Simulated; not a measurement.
Given this structure:

```cif
data_structure
_symmetry_space_group_name_H-M 'P 1'
_symmetry_Int_Tables_number 1
_cell_length_a 5.2429
_cell_length_b 5.2429
_cell_length_c 5.2429
_cell_angle_alpha 90.000
_cell_angle_beta 90.000
_cell_angle_gamma 90.000
_cell_volume 144.11
loop_
_atom_site_label
_atom_site_type_symbol
_atom_site_fract_x
_atom_site_fract_y
_atom_site_fract_z
_atom_site_occupancy
Hf1 Hf 0.00000 0.00000 0.00000 1
O1 O 0.25000 0.75000 0.75000 1
O2 O 0.25000 0.25000 0.75000 1
Hf2 Hf 0.00000 0.50000 0.50000 1
O3 O 0.25000 0.25000 0.25000 1
O4 O 0.25000 0.75000 0.25000 1
Hf3 Hf 0.50000 0.00000 0.50000 1
O5 O 0.75000 0.75000 0.25000 1
O6 O 0.75000 0.25000 0.25000 1
Hf4 Hf 0.50000 0.50000 0.00000 1
O7 O 0.75000 0.25000 0.75000 1
O8 O 0.75000 0.75000 0.75000 1
```

**Summarise the structure in words.**

The stoichiometry is HfO2. It belongs to space group Fm-3m (No. 225) and has a face-centred cubic lattice. Prototype: fluorite (CaF₂ type). The cell has 12 atoms, namely 4 Hf, 8 O. Hf is surrounded by eight O in a cubic arrangement at 2.27 Å. Each O has four Hf in a tetrahedral arrangement at 2.27 Å. Not all metal-metal contacts are counted. The bonds build a three-dimensional framework.

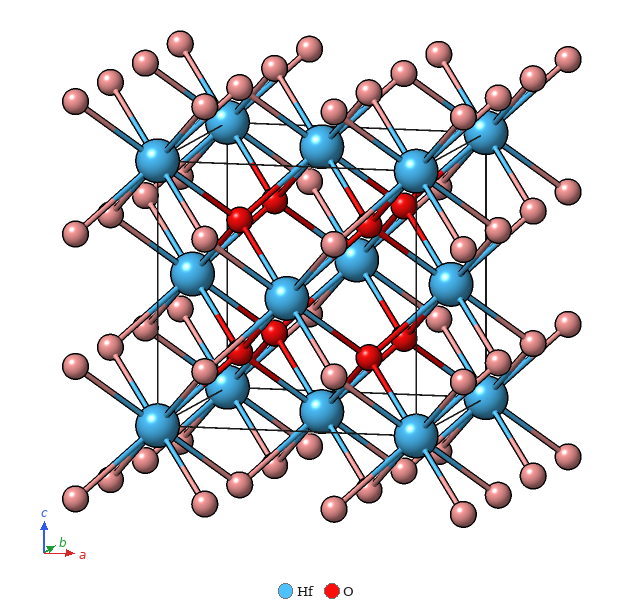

This ball-and-stick model is shown slightly off an axis. The conventional unit cell is drawn as a box. Bonded neighbours in the next cells are drawn too, in fainter colours.

The model was built from a structure as deposited in the Crystallography Open Database. The cell was then strained or its atoms displaced on purpose. It was run through an electronic-structure code as a DFT input.

At this level of theory the cell isn't at rest (stretched, at -23 GPa), so its distances can differ from those at equilibrium, the more so the softer the solid.

Timing: the r2SCAN single point behind this (3 atoms in its input) took 3.9 s of wall time on one thread of Arm Neoverse V1, with a peak memory of 0.42 GiB. The command was `dft run input.yaml --threads 1 --pin off --max-ram 2560MiB --backend cpu --events-out ev --progress --plain --runs-dir out`. The host was shared, and the program was a development build.
